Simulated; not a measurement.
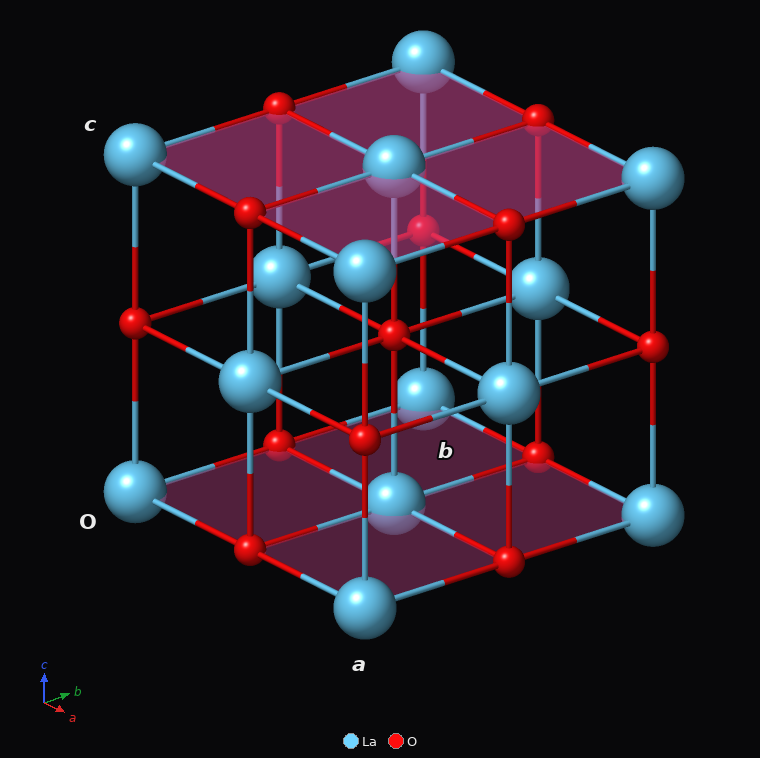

For LaO, the geometry relaxed with the program, DFT PBE, scalar-relativistic, plane waves, PAW: every member of one family of equally spaced planes, hx + ky + lz = a whole number, that cuts the unit cell is shaded (one member passes through the origin O). Symmetry computed with spglib at a tolerance of 0.002 Å; standard conventional cell.

a = 5.162 Å, b = 5.162 Å, c = 5.162 Å, α = 90.00°, β = 90.00°, γ = 90.00°.

Index the planes.

Answer. (0 0 1); the opposite sign names the same planes. The member next to the origin meets the axes a never, b never, c at 1.

What is the spacing?

Answer. d = 5.162 Å.

Which atoms of the cell lie in these planes (within 0.03 Å)?

Answer. 2 of the 4 La, 2 of the 4 O.

Time and hardware: the PBE cell relaxation behind this (2 atoms in its input) took 27 s of wall time on one thread of Arm Neoverse V1, with a peak memory of 0.39 GiB. The host was shared, so the time is rough. The program was a development build.
